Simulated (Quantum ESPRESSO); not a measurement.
# Te (C2/m) in Quantum ESPRESSO: a series of runs, part 2 of 2

Quantum ESPRESSO 7.5. The steps go on from the part before.

## 4. Single point, r2SCAN, 32.04 Å³/atom

Input file pw.in:

```
&CONTROL
  calculation = 'scf'
  prefix = 'pwscf'
  outdir = './tmp'
  pseudo_dir = './pseudo'
  tprnfor = .true.
  tstress = .true.
  disk_io = 'nowf'
/
&SYSTEM
  ibrav = 0
  nat = 3
  ntyp = 1
  ecutwfc = 70
  nbnd = 33
  input_dft = 'r2scan'
  occupations = 'smearing'
  smearing = 'fd'
  degauss = 0.00367493
  nosym = .true.
  nr1 = 48
  nr2 = 48
  nr3 = 64
/
&ELECTRONS
  conv_thr = 1d-08
  electron_maxstep = 120
  mixing_beta = 0.5
/
ATOMIC_SPECIES
Te   127.6000 Te_ONCV_PBE-1.2.upf
CELL_PARAMETERS angstrom
   3.7946491296   -2.1337846985    0.0000000000
   3.7946491296    2.1337846985    0.0000000000
  -0.0936580236    0.0000000000    5.9359814536
ATOMIC_POSITIONS crystal
Te     0.0000000000    0.0000000000    0.0000000000
Te     0.3094466100    0.3094466100    0.3388094900
Te     0.6905533900    0.6905533900    0.6611905100
K_POINTS automatic
3 3 2 0 0 0
```

Started as:

```console
$ OMP_NUM_THREADS=1 mpirun -n 2 pw.x -in pw.in > pw.out
```

Run time: 62 s. Hardware: 2 MPI ranks of Arm Neoverse V1, shared host; peak memory 0.2 GiB.

The run converged. Its results:

| Quantity | Value |
| --- | --- |
| Free energy | -7099.0058 eV |
| Pressure | 1.4 GPa |
| Largest force | 0.392 eV/Å |
| Band gap on the k mesh | none (metal or under the smearing width) |

Caveat: the k mesh is coarse (spacing up to 0.56 Å⁻¹), so the values aren't converged; the potentials were made for another functional, which shifts forces and pressure.

## 5. Single point, r2SCAN, 32.70 Å³/atom

Changes to pw.in since step 4:

```diff
@@ -32,5 +32,5 @@
 CELL_PARAMETERS angstrom
-   3.7946491296   -2.1337846985    0.0000000000
-   3.7946491296    2.1337846985    0.0000000000
-  -0.0936580236    0.0000000000    5.9359814536
+   3.8202894285   -2.1482026000    0.0000000000
+   3.8202894285    2.1482026000    0.0000000000
+  -0.0942908673    0.0000000000    5.9760906531
 ATOMIC_POSITIONS crystal
```

Started as:

```console
$ OMP_NUM_THREADS=1 mpirun -n 2 pw.x -in pw.in > pw.out
```

Run time: 67 s. Hardware: 2 MPI ranks of Arm Neoverse V1, shared host; peak memory 0.2 GiB.

It converged, with:

```yaml
Free_energy: -7099.0163 eV
Pressure: 0.3 GPa
Largest_force: 0.396 eV/Å
Band_gap_on_the_k_mesh: none (metal or under the smearing width)
```

Caveat: the k mesh is coarse (spacing up to 0.56 Å⁻¹), so the values aren't converged; the potentials were made for another functional, which shifts forces and pressure.

## 6. Single point, r2SCAN, 33.35 Å³/atom

Changes to pw.in since step 5:

```diff
@@ -32,5 +32,5 @@
 CELL_PARAMETERS angstrom
-   3.8202894285   -2.1482026000    0.0000000000
-   3.8202894285    2.1482026000    0.0000000000
-  -0.0942908673    0.0000000000    5.9760906531
+   3.8455900958   -2.1624295219    0.0000000000
+   3.8455900958    2.1624295219    0.0000000000
+  -0.0949153283    0.0000000000    6.0156685658
 ATOMIC_POSITIONS crystal
```

Potentials or basis: SG15 PBE 1.2.

Started as:

```console
$ OMP_NUM_THREADS=1 mpirun -n 2 pw.x -in pw.in > pw.out
```

It took 69 s on 2 MPI ranks of Arm Neoverse V1, shared host; peak memory 0.2 GiB.

It converged, with:

```
Free energy            : -7099.0146 eV
Pressure               : -0.6 GPa
Largest force          : 0.401 eV/Å
Band gap on the k mesh : none (metal or under the smearing width)
```

Caveat: the k mesh is coarse (spacing up to 0.56 Å⁻¹), so the values aren't converged; the potentials were made for another functional, which shifts forces and pressure.

## 7. Single point, r2SCAN, 34.00 Å³/atom

Changes to pw.in since step 6:

```diff
@@ -32,5 +32,5 @@
 CELL_PARAMETERS angstrom
-   3.8455900958   -2.1624295219    0.0000000000
-   3.8455900958    2.1624295219    0.0000000000
-  -0.0949153283    0.0000000000    6.0156685658
+   3.8705621598   -2.1764716655    0.0000000000
+   3.8705621598    2.1764716655    0.0000000000
+  -0.0955316789    0.0000000000    6.0547324433
 ATOMIC_POSITIONS crystal
```

Started as:

```console
$ OMP_NUM_THREADS=1 mpirun -n 2 pw.x -in pw.in > pw.out
```

Wall time 68 s (2 MPI ranks of Arm Neoverse V1, shared host); peak memory 0.2 GiB.

The run converged. Its results:

- Free energy: -7099.0018 eV
- Pressure: -1.5 GPa
- Largest force: 0.407 eV/Å
- Band gap on the k mesh: none (metal or under the smearing width)

Caveat: the k mesh is coarse (spacing up to 0.55 Å⁻¹), so the values aren't converged; the potentials were made for another functional, which shifts forces and pressure.

## 8. Single point, r2SCAN, 34.66 Å³/atom

Changes to pw.in since step 7:

```diff
@@ -32,5 +32,5 @@
 CELL_PARAMETERS angstrom
-   3.8705621598   -2.1764716655    0.0000000000
-   3.8705621598    2.1764716655    0.0000000000
-  -0.0955316789    0.0000000000    6.0547324433
+   3.8952160867   -2.1903349161    0.0000000000
+   3.8952160867    2.1903349161    0.0000000000
+  -0.0961401773    0.0000000000    6.0932986579
 ATOMIC_POSITIONS crystal
```

Started as:

```console
$ OMP_NUM_THREADS=1 mpirun -n 2 pw.x -in pw.in > pw.out
```

Wall time 68 s (2 MPI ranks of Arm Neoverse V1, shared host); peak memory 0.2 GiB.

The run converged. Its results:

- Free energy: -7098.9792 eV
- Pressure: -2.2 GPa
- Largest force: 0.415 eV/Å
- Band gap on the k mesh: none (metal or under the smearing width)

Caveat: the k mesh is coarse (spacing up to 0.55 Å⁻¹), so the values aren't converged; the potentials were made for another functional, which shifts forces and pressure.

## 9. Equation of state, r2SCAN

Potentials or basis: SG15 PBE 1.2.

This step only gathers the single runs of the series.

What came out:

* Equilibrium volume: 32.92 Å³/atom
* Bulk modulus at fixed shape and positions: 49 GPa
* Pressure derivative of the bulk modulus: 4.7

Energy against volume, from the lowest point:
```csv
volume (Å³/atom),energy (meV/atom)
30.734,24.93
31.388,11.65
32.042,3.52
32.696,0.00
33.350,0.58
34.004,4.84
34.658,12.36
```

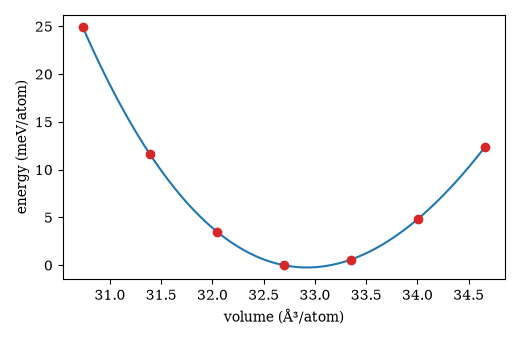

E(V) and its fit.

Caveat: the k mesh is coarse (spacing up to 0.56 Å⁻¹), so the values aren't converged; the potentials were made for another functional, which shifts forces and pressure; the cell was scaled at fixed shape and fractional positions, which overstates the stiffness of a crystal with free parameters, most of all of layers and chains. The run has no spin-orbit coupling, so splittings on Te are missing.
